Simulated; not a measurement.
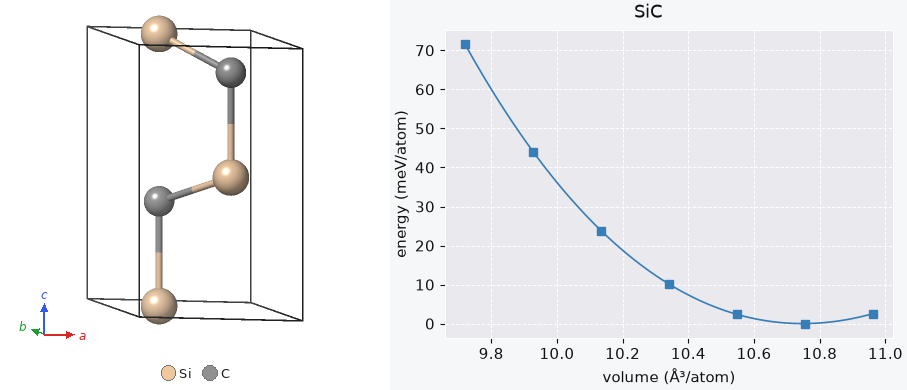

Plotted: energy against volume for SiC, space group P6_3mc (No. 186). The conventional cell is drawn beside the plot.

Starting cell:
```
CELL_PARAMETERS angstrom
3.07600 0.00000 0.00000
-1.53800 2.66389 0.00000
0.00000 0.00000 5.04800
ATOMIC_POSITIONS crystal
Si 0.66667 0.33333 0.50000
Si 0.33333 0.66667 0.00000
C 0.66667 0.33333 0.88500
C 0.33333 0.66667 0.38500
```

How it was computed, with an electronic-structure code: plane-wave DFT, no spin polarisation; energies at scaled volumes of the given cell, shape and fractions fixed, counted from the fit's minimum, third-order Birch-Murnaghan fit. Level: BLYP.

```json
{"setting": "k mesh", "value": "10×10×5"}
{"setting": "occupations", "value": "Fermi–Dirac"}
{"setting": "smearing width", "value": "0.05 eV"}
{"setting": "potentials", "value": "built-in PAW"}
{"setting": "wave cutoff", "value": "420 eV"}
{"setting": "density cutoff", "value": "1680 eV"}
```

This calculation gives: equilibrium volume 10.75 Å³/atom and bulk modulus 198 GPa.

Now the level changes from BLYP to PBE. What happens?

The equilibrium volume falls from 10.75 to 10.52 Å³/atom (−2.1 %) and the bulk modulus rises from 198 to 213 GPa (+7.6 %).

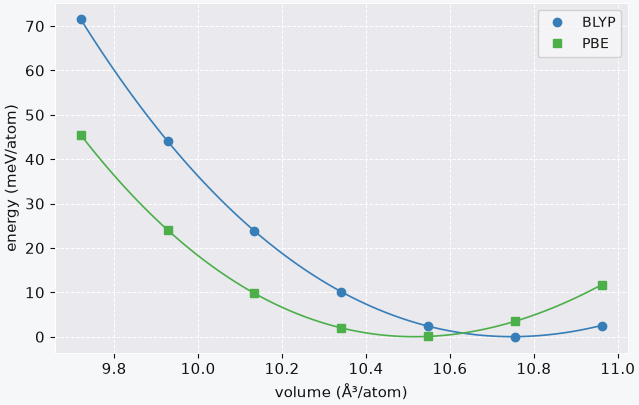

The two results together.

For BLYP, limits of the calculation: the functional was run on potentials made for another functional; the atomic fractions, and in a volume scan the shape, are frozen while scaling, which makes layered, chain and framework solids too stiff.

For PBE, limits of the calculation: the atomic fractions, and in a volume scan the shape, are frozen while scaling, which makes layered, chain and framework solids too stiff.

V0 and the bulk modulus come from third-order Birch–Murnaghan fits.

Wall-clock times with 4 atoms in the input: PBE single point (7 runs), 0.94 to 1.3 s each; BLYP single point (7 runs), 1.1 to 1.6 s each; PBE equation of state, 7 s; BLYP equation of state, 9 s. They ran on 2 threads of Arm Neoverse V2. The times give a sense of scale, and aren't a controlled comparison. The hosts were shared, so the times are rough. The program was a development build.
